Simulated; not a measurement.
A series of calculations on MoS2

### Relaxation

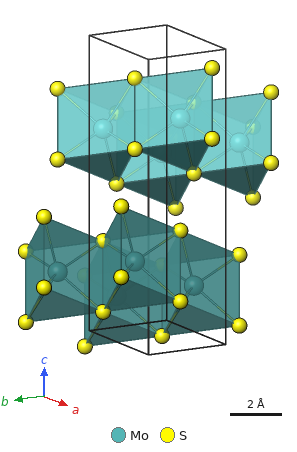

This is the input geometry for a relaxation of a crystal of MoS2 (built on the MoS2-type type). The picture is a polyhedral view of the cell of the calculation, repeated 2 × 2 × 1 with one cell outlined, seen from a free direction.

Case: volume × 1.020.

All numbers below come from DFT r2SCAN, scalar-relativistic, plane waves, PAW.

The input:
```yaml
crystal:
  lattice:
    - [3.2056835142, 0.0, 0.0]
    - [-1.6028417571, 2.7762033598, 0.0]
    - [0.0, 0.0, 13.0497978933]
  atoms:
    - { symbol: Mo, position: [0.3333333333, 0.6666666667, 0.25], spin: 0.05 }
    - { symbol: Mo, position: [0.6666666667, 0.3333333333, 0.75], spin: 0.05 }
    - { symbol: S, position: [0.3333333333, 0.6666666667, 0.6302475851] }
    - { symbol: S, position: [0.6666666667, 0.3333333333, 0.1302475851] }
    - { symbol: S, position: [0.3333333333, 0.6666666667, 0.8697524149] }
    - { symbol: S, position: [0.6666666667, 0.3333333333, 0.3697524149] }
basis:
  ecutwfc: 500
  ecutrho_ratio: 4
kpoints:
  mp_grid: { grid: [8, 8, 2] }
hamiltonian:
  xc: r2scan
scf:
  occupations: { method: gaussian, width: 0.05 }
output:
  forces: true
  stress: true
  eigenvalues: true
  populations: true
magnetization:
  spin_polarized: true
relax:
  f_tol: 0.01
  max_steps: 40
  cell: { stress_tol: 0.1, fix: [volume] }
```

Run as
```bash
dft run input.yaml --threads 4 --pin off --max-ram 7168MiB --backend cpu --events-out ev --progress --plain --runs-dir out
```

Q: Where does the relaxation end?

A: The largest moves relative to the cell, 0.028 Å, are those of S3, S4, S5 and S6. S6 goes along −c. Mo stays in place. The drawn cell changes at constant volume: a = b 3.206 → 3.188 Å (−0.6 %), c 13.050 → 13.199 Å (+1.1 %). Among the contacts that change: Mo1–S4 2.422 → 2.408 Å. The space group stays P6_3/mmc (No. 194). Over 3 accepted moves (4 points after the start) the energy falls by 2.9 meV per atom. The largest force component goes from 0.32 to 0.00062 eV/Å. Pressure: −2.71 GPa at the start and −0.30 GPa at the end. At 1 point the geometry stayed and the basis and grid were re-selected for the new cell (energy shift of less than 0.05 meV per atom at most each time). The program noted that the starting moments weren't kept. The run took 37 s on 4 threads of Arm Neoverse V1, on a shared host, peak memory 0.78 GiB.

History of the run:

```json
{"step": "0", "E − E(0), meV/atom": "0.00", "largest force component, eV/Å": "0.3187", "pressure, GPa": "-2.71", "note": ""}
{"step": "1", "E − E(0), meV/atom": "-2.71", "largest force component, eV/Å": "0.1123", "pressure, GPa": "0.39", "note": ""}
{"step": "2", "E − E(0), meV/atom": "-2.92", "largest force component, eV/Å": "0.0254", "pressure, GPa": "-0.28", "note": ""}
{"step": "3", "E − E(0), meV/atom": "-2.94", "largest force component, eV/Å": "0.0006", "pressure, GPa": "-0.30", "note": ""}
{"step": "4", "E − E(0), meV/atom": "-2.95", "largest force component, eV/Å": "0.0006", "pressure, GPa": "-0.30", "note": "same geometry, new basis"}
```

The end point in the same view:

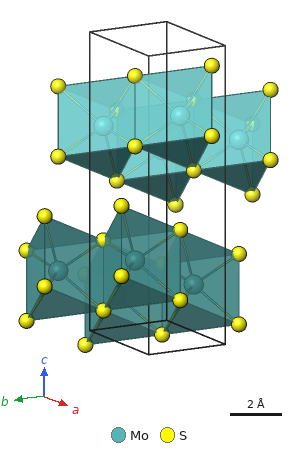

Limits of the set-up: without a dispersion correction the spacing of layers or molecules that only dispersion holds together is unreliable.

### Relaxation

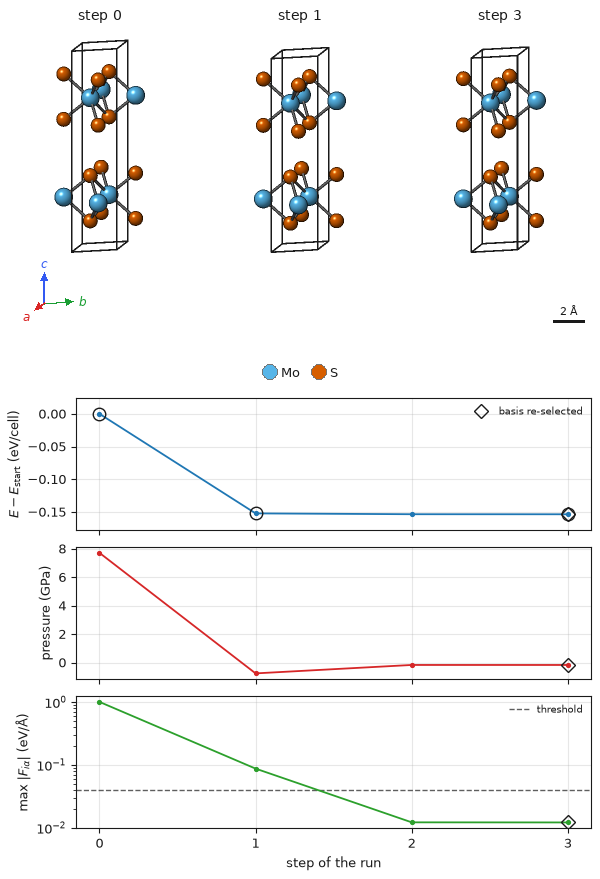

Frames of a relaxation of a crystal of MoS$_{2}$ (built on the MoS2-type type), marked on the history of the run. The picture is a ball-and-stick view of the cell of the calculation, seen slightly off an axis.

Case: volume 19.126 Å^3/atom.

Level of theory: DFT r2SCAN, scalar-relativistic, plane waves, PAW. Settings: plane-wave cutoff 500 eV; k-point mesh 8 × 8 × 2; occupations gaussian; smearing width 0.05 eV; collinear spin; cell relaxed at fixed volume; force threshold 0.04 eV/Å; at most 40 steps.

What happens along the run?

The largest moves relative to the cell, 0.081 Å, are those of S atoms. Mo stays in place. The drawn cell changes at constant volume: a = b 3.132 → 3.186 Å (+1.7 %), c 13.510 → 13.058 Å (−3.3 %). Some distances before and after: Mo–S 2.364 → 2.407 Å. The space group stays P6_3/mmc (No. 194). The energy falls by 0.154 eV per cell of the calculation in 2 accepted moves (3 points after the start). Largest force component: 1 eV/Å at the start, 0.012 eV/Å at the end. Pressure: 7.71 GPa at the start and −0.17 GPa at the end. The SCF was repeated once at an unchanged geometry on a basis and grid sized afresh for the cell, which shifted the energy by 0.1 meV per cell of the calculation at most. The program noted that the starting moments weren't kept. The run took 29 s on 4 threads of Arm Neoverse V1, with other jobs on the host, peak memory 0.78 GiB. Energy changes below include the shifts from bases selected anew. From step 0 to 1: S atoms move most (0.09 Å), energy −0.152 eV per cell of the calculation. From step 1 to 3: energy −1.3 meV per cell of the calculation.

Limits of the set-up: without a dispersion correction the spacing of layers or molecules that only dispersion holds together is unreliable.

### Distortion

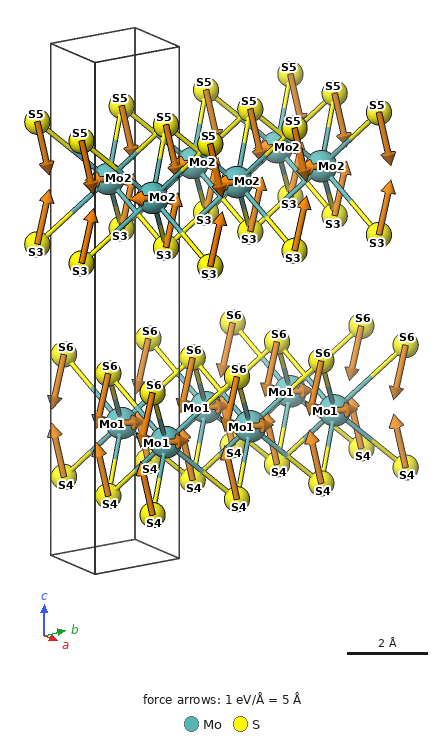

A changed version of a crystal of MoS2 (built on the MoS2-type type), with the computed forces as orange arrows. Besides, the cell is strained by +3.0 % along [1 2 0], −0.7 % along c, none along the third axis (volume +2.2 %). A ball-and-stick model of the cell of the calculation, repeated 2 × 3 × 1 with one cell outlined, seen slightly off an axis.

Theory: DFT r2SCAN, scalar-relativistic, plane waves, PAW. Settings: plane-wave cutoff 500 eV; k-point mesh 8 × 8 × 2; occupations gaussian; smearing width 0.05 eV; collinear spin.

> Where do the forces point?

The S atoms are displaced by 0.01 Å relative to the cell: S3 0.01 Å along −c. No relaxation follows. Energy change: +12.4 meV per atom. The pressure goes from −0.2 to −3.8 GPa. The principal stresses (compression positive) are −2.2 GPa along a, −2.4 GPa along c, −6.8 GPa along [1 2 0]. The largest forces, 0.29 eV/Å, act on S3, S4, S5 and S6; on S5 it points along [1 2 −2]. Some distances before and after: Mo–S 2.407 → 2.417 to 2.449 Å. The space group (tolerance 0.01 Å) goes from P6_3/mmc (No. 194) to Cmcm (No. 63).

Limits of the set-up: without a dispersion correction the spacing of layers or molecules that only dispersion holds together is unreliable.
